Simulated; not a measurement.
**SiO₂: density, localisation and related maps**

Input file:

```
crystal:
  lattice:
    - [-2.62333646, 4.776753505, 4.441674725]
    - [2.62333646, -4.776753505, 4.441674725]
    - [2.62333646, 4.776753505, -4.441674725]
  atoms:
    - { symbol: Si, position: [0.26034098, 0.84494489, 0.41539609] }
    - { symbol: Si, position: [0.0704512, 0.15505511, 0.91539609] }
    - { symbol: Si, position: [0.73965902, 0.15505511, 0.58460391] }
    - { symbol: Si, position: [0.9295488, 0.84494489, 0.08460391] }
    - { symbol: O, position: [0.5, 0.0, 0.5] }
    - { symbol: O, position: [0.0, 0.0, 0.0] }
    - { symbol: O, position: [0.79317541, 0.0, 0.29317541] }
    - { symbol: O, position: [0.20682459, 0.5, 0.20682459] }
    - { symbol: O, position: [0.20682459, 0.0, 0.70682459] }
    - { symbol: O, position: [0.79317541, 0.5, 0.79317541] }
    - { symbol: O, position: [0.86931113, 0.11931113, 0.75] }
    - { symbol: O, position: [0.13068887, 0.88068887, 0.25] }
hamiltonian:
  xc: r2scan
  pseudopotentials: { kind: paw }
kpoints:
  mp_grid: { grid: [6, 6, 6] }
  band_path:
    path:
      - [[0.0, 0.0, 0.0], [0.3254019083, -0.3254019083, -0.3254019083], [0.2915581838, -0.3592456328, -0.2915581838], [0.0, -0.5, 0.0], [-0.25, -0.25, -0.25], [0.0, 0.0, -0.5], [-0.3254019083, 0.3254019083, -0.6745980917], [-0.5, 0.5, -0.5], [0.0, 0.0, 0.0], [-0.4661562755, -0.4661562755, 0.4661562755], [-0.5, 0.0, 0.0], [-0.25, -0.25, -0.25]]
      - [[-0.2915581838, -0.6407543672, 0.2915581838], [-0.4661562755, -0.4661562755, 0.4661562755]]
      - [[-0.5338437245, 0.4661562755, -0.4661562755], [-0.5, 0.5, -0.5]]
    npoints: 10
scf:
  occupations: { method: fermi_dirac, width: 0.05 }
  n_extra_bands: 30
output:
  forces: true
  stress: true
  eigenvalues: true
  fatbands: false
  write_density: true
  write_potential: true
  elf: true
  volumetric_format: npy
```

Command:

```sh
dft run input.yaml --threads 4 --pin off --max-ram 11264MiB --backend cpu --events-out ev --progress --plain --runs-dir out
```

Below, planes, directions and counts refer to the conventional cell (a = 5.25 Å, b = 9.55 Å, c = 8.88 Å, α = 90.00°, β = 90.00°, γ = 90.00°).

Space group Imma; a cell that goes back to a database of computed crystals (as listed there, or changed since), not necessarily the ambient phase.

Theory: Kohn-Sham DFT of a periodic cell, r2SCAN, built-in PAW.

The density is the valence pseudo-density of a PAW calculation; it isn't the true density close to the nuclei.

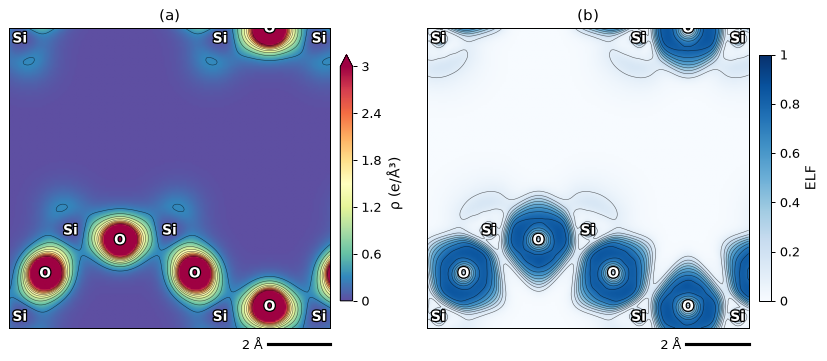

Figure 1. (a) valence charge density (pseudo); (b) electron localisation function on the (100) plane of the conventional cell.

**Read the bonding off the picture.**

- The section cuts through Si and O sites.
- Si–O (1.60 Å): ρ is about 1.3 e/Å³ halfway; the ELF peaks at about 0.85 between the atoms, as expected for a polar covalent bond.
- The density dies away to nearly zero in the voids.
- The ELF also peaks beside O, away from the bonds: lone-pair regions.

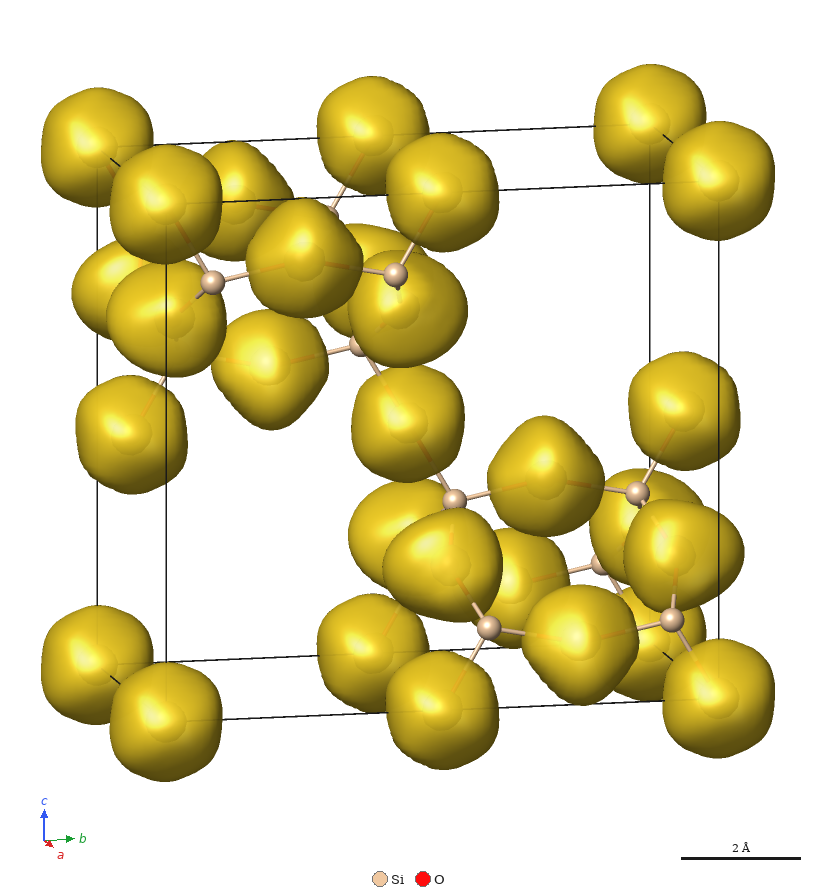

Figure 2. Isosurface of the electron localisation function at 0.65 (yellow), seen slightly off an axis. Only the valence region is drawn (cores and ρ < 0.01 e/Å³ removed). Sticks mark near contacts.

**Describe the localisation domains.**

The ELF exceeds this value in 16 regions on O in which the atom's valence shell and bonds are merged, counted in one cell of 24 atoms. Regions shared between cells count once.

**Does the calculation give a band gap?**

It is gapped, with a Kohn–Sham gap of 6.2 eV at the computed k-points, an upper bound to the gap of this method.

Time and hardware: the r2SCAN band structure behind this (12 atoms in its input) needed 44 s of wall time on 4 threads of Arm Neoverse V1, with a peak memory of 2 GiB. The host was shared, so the time is rough. The program was a development build.
